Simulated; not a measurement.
The calculation's input:

```
crystal:
  lattice:
    - [8.1252007246, 0.0, 0.0]
    - [-4.0626003623, 7.0366302384, 0.0]
    - [0.0, 0.0, 25.5283741319]
  atoms:
    - { symbol: As, position: [0.5, 0.0, 0.3133767924] }
    - { symbol: As, position: [0.5, 0.5, 0.3133767924] }
    - { symbol: As, position: [0.0, 0.0, 0.3133767924] }
    - { symbol: As, position: [0.0, 0.5, 0.3133767924] }
    - { symbol: Ga, position: [0.1666666667, 0.8333333333, 0.345861228] }
    - { symbol: Ga, position: [0.1666666667, 0.3333333333, 0.345861228] }
    - { symbol: Ga, position: [0.6666666667, 0.8333333333, 0.345861228] }
    - { symbol: Ga, position: [0.6666666667, 0.3333333333, 0.345861228] }
    - { symbol: As, position: [0.6682116082, 0.8341970353, 0.4503999223] }
    - { symbol: As, position: [0.6667023753, 0.3333439057, 0.4521031009] }
    - { symbol: As, position: [0.1660824625, 0.8341531262, 0.4503724608] }
    - { symbol: As, position: [0.166002833, 0.3320403633, 0.4504348877] }
    - { symbol: Ga, position: [0.3334840333, 0.6668320981, 0.4742874594] }
    - { symbol: Ga, position: [0.3330488678, 0.166618976, 0.4789397106] }
    - { symbol: Ga, position: [0.8336676845, 0.6671567144, 0.4788613727] }
    - { symbol: Ga, position: [0.8336066417, 0.1666185193, 0.4789622876] }
    - { symbol: Ti, position: [-0.0002275088, -0.0008062764, 0.6168710305] }
    - { symbol: Cl, position: [-0.1495948079, 0.1509729673, 0.5845799028] }
    - { symbol: Cl, position: [0.3012691743, 0.1503252277, 0.5845970074] }
    - { symbol: Cl, position: [-0.1498310698, -0.3016591846, 0.5842427067] }
    - { symbol: Cl, position: [0.0005530618, -0.0016511039, 0.70296215] }
basis:
  ecutwfc: 420
kpoints:
  mp_grid: { grid: [2, 2, 1] }
hamiltonian:
  xc: pbe
scf:
  occupations: { method: gaussian, width: 0.05 }
output:
  forces: true
  eigenvalues: true
  write_density: true
  volumetric_format: npy
efield:
  axis: 3
  dipole_correction: true
  ramp_width: 0.04
```

Command:

```sh
dft run input.yaml --threads 4 --pin off --max-ram 10240MiB --backend cpu --events-out ev --progress --plain --runs-dir out
```

Computed without spin polarisation.

All numbers below come from DFT PBE, scalar-relativistic, plane waves, PAW.

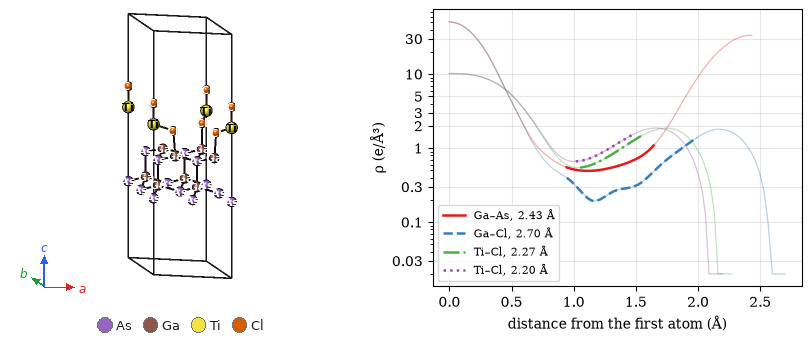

TiGa₈As₈Cl₄ (slab). Valence pseudo-density along straight lines between neighbouring atoms. Thin, pale parts lie inside the atomic spheres. The structure is drawn too.

The density is the valence pseudo-density of a PAW calculation; it isn't the true density close to the nuclei.

**What can be read from the curves?**

Ga–As (2.43 Å): ρ at the midpoint is about 0.51 e/Å³.
Ga–Cl (2.70 Å): ρ at the midpoint is about 0.27 e/Å³, with its minimum of 0.19 e/Å³ about 1.2 Å from Ga.
Ti–Cl (2.27 Å): ρ at the midpoint is about 0.59 e/Å³.
Ti–Cl (2.20 Å): the density is about 0.7 e/Å³ at the midpoint.

Timing: the PBE single point behind this (21 atoms in its input) took 23 s of wall time on 4 threads of Intel Xeon Platinum 8488C (Sapphire Rapids), with a peak memory of 4.5 GiB. The host was shared, so the time is rough. The program was a development build.
